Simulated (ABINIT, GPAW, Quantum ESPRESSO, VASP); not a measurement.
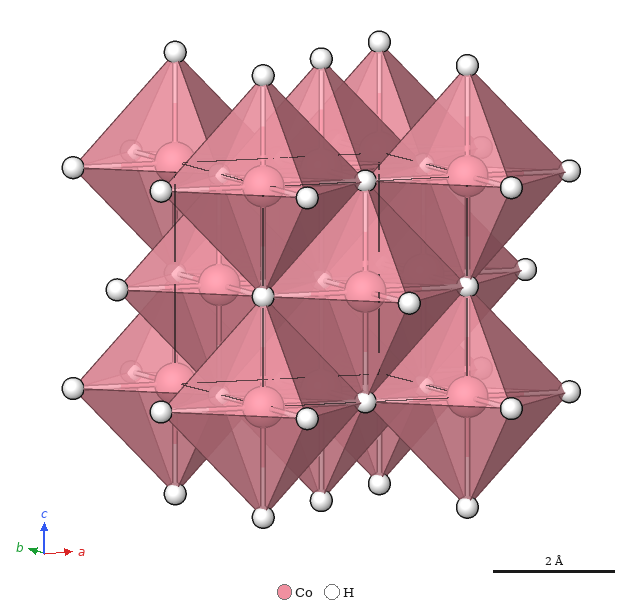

CoH, rock salt (NaCl type), space group Fm-3m (No. 225), a = 3.686 Å, b = 3.686 Å, c = 3.686 Å, α = 90.00°, β = 90.00°, γ = 90.00° (6.26 Å³/atom). A polyhedral rendering, viewed slightly off an axis. The frame is the conventional unit cell; atoms at its boundary are shown with their periodic copies. A few atoms beyond the faces are included. The cell is a structure listed in the Materials Project. It needn't be the stable form of this composition.

The cell was scaled uniformly, at fixed shape and fractional positions, in four programs or potential sets. Alike in all runs: functional PBE; k mesh 12 × 12 × 12 on the run's cell of 2 atoms; occupations fermi-dirac, width 0.05 eV; collinear spin, ferromagnetic start; no spin-orbit coupling.

Energies from ABINIT (JTH PAW PBE v2.0):

```tsv
volume (Å³/atom)	E − E(lowest point) (meV/atom)
5.884	25.99
6.009	13.41
6.134	5.13
6.260	0.79
6.385	0.00
6.510	2.39
6.635	7.63
```

### Fit a third-order Birch-Murnaghan equation of state to these points.

V0 = 6.35 Å³/atom (a0 = 3.704 Å), B0 = 212 GPa and B0′ = 4.2. V0 lies 1.5 % above the volume of the cell as given.

The same fit in all programs:

| program | V0 (Å³/atom) | a0 (Å) | B0 (GPa) | B0′ |
| --- | --- | --- | --- | --- |
| ABINIT (JTH PAW PBE v2.0) | 6.35 | 3.704 | 212 | 4.2 |
| GPAW (PAW data 1.2.1) | 6.38 | 3.710 | 214 | 4.7 |
| VASP (PBE potentials, release 64 Co, H) | 6.33 | 3.700 | 213 | 4.5 |
| Quantum ESPRESSO (SSSP 1.3 efficiency) | ? | ? | ? | ? |

### Estimate the row of Quantum ESPRESSO (SSSP 1.3 efficiency).

V0 = 6.34 Å³/atom, a0 = 3.702 Å, B0 = 208 GPa and B0′ = 5.1. The other rows span 6.33 to 6.38 Å³/atom and 212 to 214 GPa.

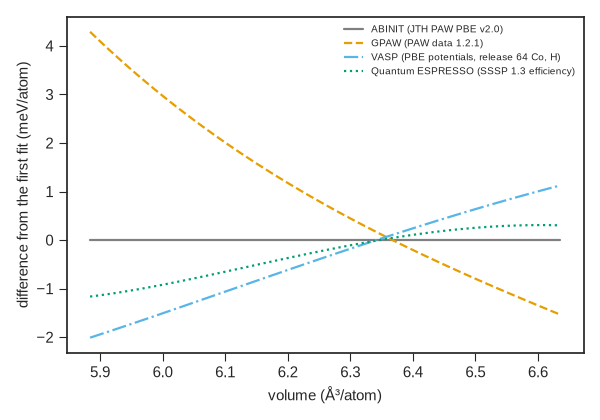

Each fitted curve, counted from its own minimum, less that of ABINIT (JTH PAW PBE v2.0). With one functional throughout, the spread comes from potentials, basis sets and numerical settings; B0′ is uncertain by a few tenths over so narrow a range. Each run keeps the magnetic state that it reached from a ferromagnetic start.

Wall times with 2 atoms in the input: PBE equation of state in Quantum ESPRESSO, 3.4 min on one thread, on AMD EPYC 9R45 (Zen 5) or Arm Neoverse V1. The hosts were shared, so the times are rough. Quantum ESPRESSO was version 7.5.
